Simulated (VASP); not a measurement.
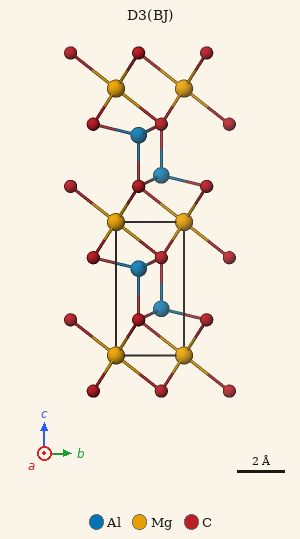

Solid MgAl2C2 (set up in P-3m1), relaxed (cell and atoms) with several dispersion corrections. The picture shows the result with D3(BJ). The picture is a ball-and-stick view of the cell of the calculation, repeated 1 × 1 × 2 with one cell outlined, seen along the a axis.

Computed with VASP 6.6.1: PBEsol, VASP PAW PBE potentials, recommended. (plane-wave cutoff 600 eV; k-point mesh 7 × 7 × 4; occupations fermi-dirac; smearing width 0.05 eV; no spin polarisation)

```json
{"dispersion correction": "rVV10", "volume (Å³/atom)": "?", "a (Å)": "?", "c (Å)": "?"}
{"dispersion correction": "D3(BJ)", "volume (Å³/atom)": "11.068", "a (Å)": "3.351", "c (Å)": "5.692"}
{"dispersion correction": "D4", "volume (Å³/atom)": "11.219", "a (Å)": "3.362", "c (Å)": "5.729"}
{"dispersion correction": "D3", "volume (Å³/atom)": "11.151", "a (Å)": "3.359", "c (Å)": "5.706"}
{"dispersion correction": "none", "volume (Å³/atom)": "11.384", "a (Å)": "3.376", "c (Å)": "5.768"}
```

Q: One row is withheld. What does the calculation give there?

A: With rVV10 the volume falls between D4 (11.219) and none (11.384). The calculation gives 11.362 Å³/atom (a = 3.374 Å, c = 5.762 Å). In order of volume: D3(BJ) < D3 < D4 < rVV10 < none; the spread is 2.9 %.

Time and hardware: 5 timed runs behind this (inputs of 5 atoms) took 71 s to 5.3 min of wall time each (median 88 s), on one MPI rank of Intel Xeon Platinum 8488C (Sapphire Rapids). Of these: PBEsol+D4 cell relaxation, 71 s; PBEsol cell relaxation, 86 s; PBEsol+D3 cell relaxation, 88 s; PBEsol+D3(BJ) cell relaxation, 93 s. This isn't a like-for-like benchmark. The hosts were shared, so the times are rough.
